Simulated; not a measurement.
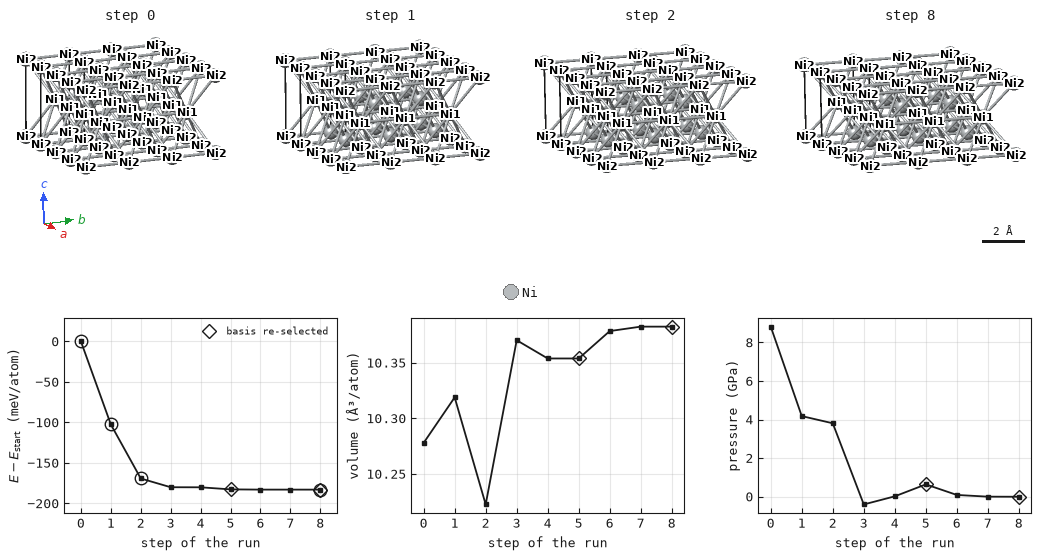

Frames of a relaxation of solid Ni (set up in P-1), marked on the history of the run. The picture is a ball-and-stick view of the cell of the calculation, repeated 4 × 3 × 1 with one cell outlined, seen slightly off an axis.

Case: cell sheared at random, sigma 0.06, atoms nudged by 0.01 Å; relaxed back.

Level of theory: DFT PBEsol, scalar-relativistic, plane waves, PAW.

The input:
```yaml
crystal:
  lattice:
    - [-0.0028777983, -1.8214226025, -1.7242647254]
    - [0.0646513145, 1.6045258069, -1.5073679298]
    - [3.7318690123, 0.0675291127, -0.0617735162]
  atoms:
    - { symbol: Ni, position: [0.4989880554, 0.5015250427, 0.5015600368], spin: 0.73 }
    - { symbol: Ni, position: [0.0010119446, -0.0015250427, -0.0015600368], spin: 0.73 }
basis:
  ecutwfc: 420
kpoints:
  mp_grid: { grid: [14, 14, 10] }
hamiltonian:
  xc: pbesol
scf:
  occupations: { method: gaussian, width: 0.15 }
output:
  forces: true
  stress: true
  eigenvalues: true
  populations: true
magnetization:
  spin_polarized: true
relax:
  adjacent_minimum: "off"
  f_tol: 0.01
  max_steps: 80
  cell: { stress_tol: 0.1 }
```

Command:
```bash
dft run input.yaml --threads 2 --pin off --max-ram 5120MiB --backend cpu --events-out ev --progress --plain --runs-dir out
```

Describe the path.

Answer. After 6 accepted moves (8 points after the start) the energy has fallen by 183 meV per atom. The largest force component goes from 0.088 to under 0.0001 eV/Å. Pressure: 8.82 GPa at the start and −0.01 GPa at the end. The SCF was repeated twice at an unchanged geometry on a basis and grid sized afresh for the cell, which shifted the energy by 2.6 meV per atom at most. The largest moves relative to the cell, 0.007 Å, are those of Ni1 and Ni2. Ni1 goes along [1 −2 −2]. Cell: a 2.508 → 2.448 Å (−2.4 %), b 2.202 → 2.448 Å (+11.1 %), c 3.733 → 3.465 Å (−7.2 %), α 86.9° → 90.0°, β 90.2° → 90.0°, γ 93.4° → 90.0°. Volume +1.0 %. Near-neighbour distances that change, for instance: Ni1–Ni1 2.202 → 2.448 Å, Ni1–Ni2 2.596 → 2.449 Å, Ni1–Ni2 (another image) 2.567 → 2.449 Å, Ni1–Ni2 (another image) 2.523 → 2.449 Å. The space group (tolerance 0.01 Å) goes from P-1 (No. 2) to Fm-3m (No. 225). Cost: 6.3 min on 2 threads of Intel(R) Xeon(R) Platinum 8259CL CPU @ 2.50GHz (Skylake/Cascade Lake) (shared host), peak memory 1.1 GiB. Energy changes below include the shifts from bases selected anew. From step 0 to 1: volume +0.4 %, energy −103 meV per atom. From step 1 to 2: volume −0.9 %, energy −66.7 meV per atom. From step 2 to 8: volume +1.6 %, energy −13.7 meV per atom.
